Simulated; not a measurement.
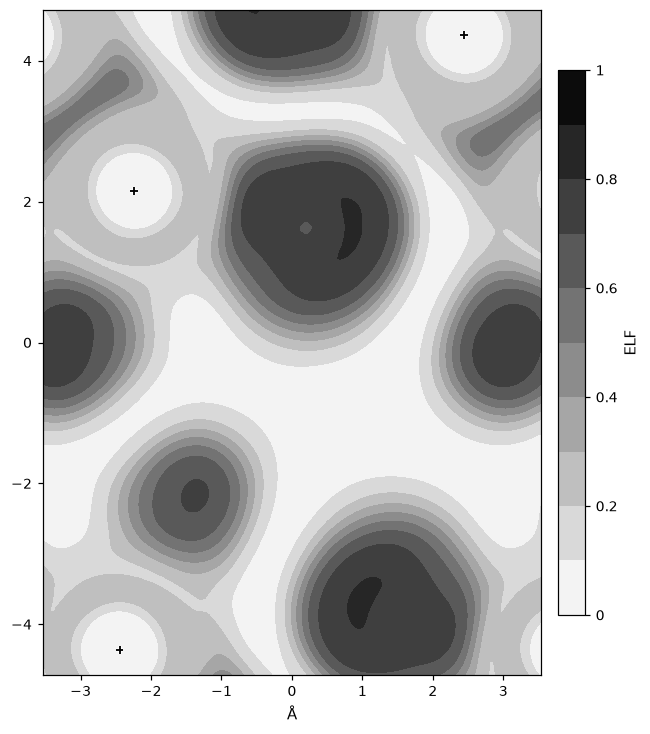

The electron localisation function on a plane through atoms (crosses mark nuclei in the plane).

Method: DFT PBEsol, scalar-relativistic, plane waves, PAW.

Candidates:
A. InSe, a = 4.11 Å, b = 6.38 Å, c = 8.86 Å, α = 71.51°, β = 76.58°, γ = 71.20°. Space group C2/m.
B. TaN, a = 4.38 Å, b = 4.38 Å, c = 4.38 Å, α = 90.00°, β = 90.00°, γ = 90.00°. Space group Fm-3m.
C. Ti₃AlC, a = 4.14 Å, b = 4.14 Å, c = 4.14 Å, α = 90.00°, β = 90.00°, γ = 90.00°. Space group Pm-3m; a cell that goes back to a database of computed crystals (as listed there, or changed since), not necessarily the ambient phase; computed without spin polarisation.

Question: Which candidate gave the map?

Answer: Candidate A: InSe on the (101) plane of the calculation cell, which holds In.

Run times: 3 timed runs behind this (inputs of 2 to 8 atoms) took 16 to 77 s of wall time each, on 1 to 2 threads of various Arm Neoverse and Intel Xeon processors. The hosts were shared, so the times are rough. The program was a development build.
